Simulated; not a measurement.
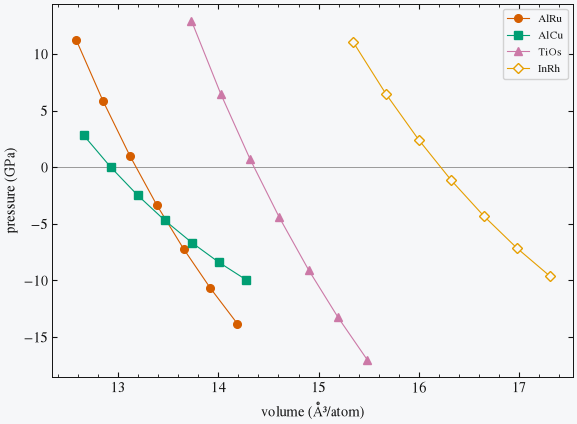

The plot gives the computed pressure against volume, with one curve for each compound, for AlCu, AlRu, InRh and TiOs (all in space group Pm-3m (No. 221)).

How it was computed, with an electronic-structure code: plane-wave DFT, no spin polarisation; energies at scaled volumes of the given cell, shape and fractions fixed, counted from the fit's minimum, third-order Birch-Murnaghan fit. Level: PBEsol.

occupations Fermi–Dirac; smearing width 0.05 eV; potentials built-in PAW; wave cutoff 420 eV; density cutoff 1680 eV.

Settings that differ: AlRu: k mesh 9×9×9; AlCu: k mesh 9×9×9; TiOs: k mesh 9×9×9; InRh: k mesh 8×8×8.

Give the values behind the plot as a table.

AlRu:
| volume (Å³/atom) | pressure (GPa) |
| --- | --- |
| 12.58 | 11.25 |
| 12.85 | 5.85 |
| 13.12 | 1.01 |
| 13.39 | −3.33 |
| 13.65 | −7.21 |
| 13.92 | −10.69 |
| 14.19 | −13.81 |

AlCu:
| volume (Å³/atom) | pressure (GPa) |
| --- | --- |
| 12.66 | 2.82 |
| 12.93 | 0.01 |
| 13.20 | −2.48 |
| 13.47 | −4.69 |
| 13.74 | −6.65 |
| 14.01 | −8.39 |
| 14.27 | −9.92 |

TiOs:
| volume (Å³/atom) | pressure (GPa) |
| --- | --- |
| 13.73 | 12.94 |
| 14.02 | 6.48 |
| 14.32 | 0.72 |
| 14.61 | −4.44 |
| 14.90 | −9.08 |
| 15.19 | −13.25 |
| 15.49 | −17.01 |

InRh:
| volume (Å³/atom) | pressure (GPa) |
| --- | --- |
| 15.34 | 11.07 |
| 15.67 | 6.49 |
| 16.00 | 2.44 |
| 16.32 | −1.16 |
| 16.65 | −4.33 |
| 16.98 | −7.13 |
| 17.30 | −9.59 |

Cost: 4 timed runs behind this (PBEsol equation of state; inputs of 2 atoms) took 6 to 9.1 s of wall time each, on 1 to 2 threads of Intel Xeon Platinum 8375C (Ice Lake) or Intel Xeon at 2.3 GHz. The hosts were shared, so the times are rough. The program was a development build.
